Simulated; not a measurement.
# Ag₃Au: what the electrons do

Space group Pm-3m; the calculation finds a residual pressure of about −5 GPa at this fixed cell. The cell comes from a database of computed structures, not from a measurement.

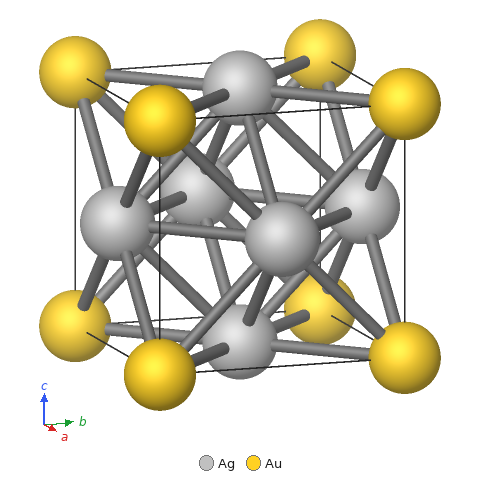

The conventional cell.

```yaml
crystal:
  lattice:
    - [4.11109, 0.00000, 0.00000]
    - [0.00000, 4.11109, 0.00000]
    - [0.00000, 0.00000, 4.11109]
  atoms:
    - { symbol: Ag, position: [0.50000, 0.00000, 0.50000] }
    - { symbol: Ag, position: [0.00000, 0.50000, 0.50000] }
    - { symbol: Ag, position: [0.50000, 0.50000, 0.00000] }
    - { symbol: Au, position: [0.00000, 0.00000, 0.00000] }
```

All numbers below come from an electronic-structure code, DFT PBEsol, scalar-relativistic, plane waves, PAW.

Core electrons are frozen (PAW), so the maps are meaningful between the atoms, not at the nuclei.

Part 1: Bonding charge

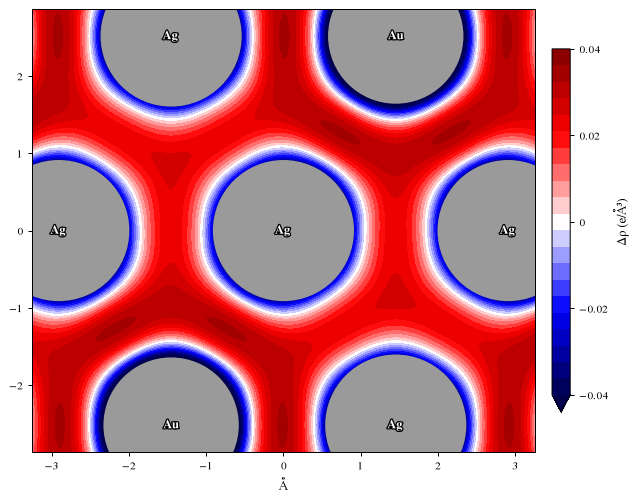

Density of the crystal less the sum of free-atom densities: a map on the (111) plane of the conventional cell, with grey discs over the atomic cores. Cores are masked to 0.9 Å (Ag) and 0.9 Å (Au).

> What does the deformation density say about the bonding?

Ag–Ag (2.91 Å): Δρ is +0.02 e/Å³ at the midpoint. Ag–Au (2.91 Å): Δρ is +0.03 e/Å³ at the midpoint. Over the whole cell, outside the masked cores, the largest gain, 0.03 e/Å³, lies 1.6 Å from a gold nucleus and 1.8 Å from a silver one, and the largest loss lies at the edge of the masked core of Au. The rearranged charge, half the integral of |Δρ|, is about 0.23 e an atom.

Part 2: States by energy

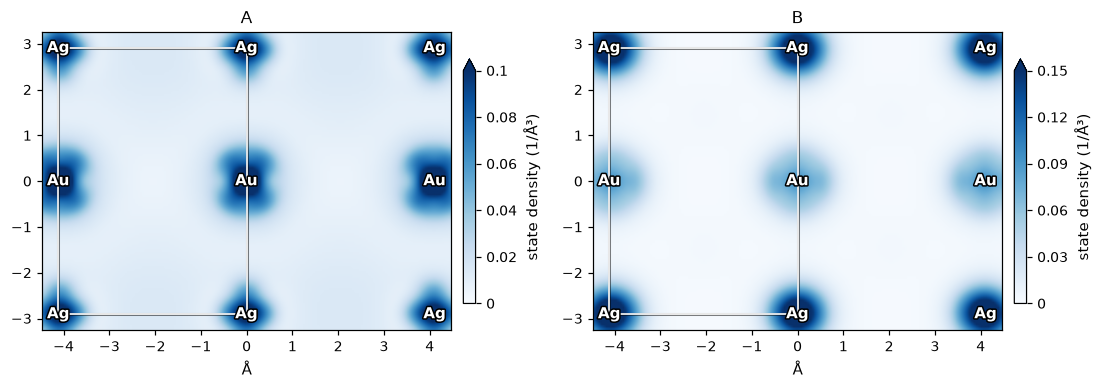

Ag₃Au: densities of the states in two energy windows, on the (110) plane of the conventional cell.

> The windows, about the Fermi level, are −5.5 to −2.7 eV and −0.25 to +0.25 eV. Which panel shows which?

Panel A: −0.25 to +0.25 eV, the states at the Fermi level, mainly Ag 5s (50 %), Ag 4d (20 %) and Au 6s (15 %).
Panel B: −5.5 to −2.7 eV, the middle third of the occupied valence band, mainly Ag 4d (75 %) and Au 5d (20 %).
The characters are Löwdin shares on a minimal set of atomic orbitals.

Part 3: Change of volume

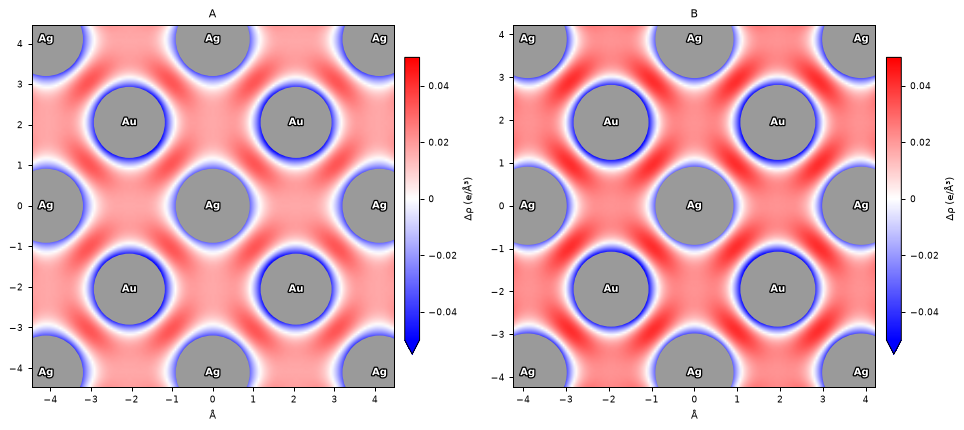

Ag₃Au: deformation density on the (010) plane of the conventional cell at two volumes, with the same fractional coordinates and one colour scale. Grey discs cover the cores.

> Which panel is the larger cell, by how much, and what changes?

A is the larger cell: B has 85 % of the volume of A.
- From A to B, Ag–Au goes from 2.91 to 2.75 Å, and Δρ at its midpoint from +0.03 to +0.04 e/Å³.
- The pressure is −5 GPa in A and 24 GPa in B.
- The rearranged charge is 0.23 e an atom in A and 0.25 e in B.

Part 4: Putting it together

The two pressures give a mean stiffness −ΔP/Δln V of about 173 GPa over this range, with the atoms held at their fractional positions.

Run times: 27 s (base cell), 11 s (state densities) and 31 s (scaled cell), on 1 thread of Arm Neoverse N1, on a shared host.
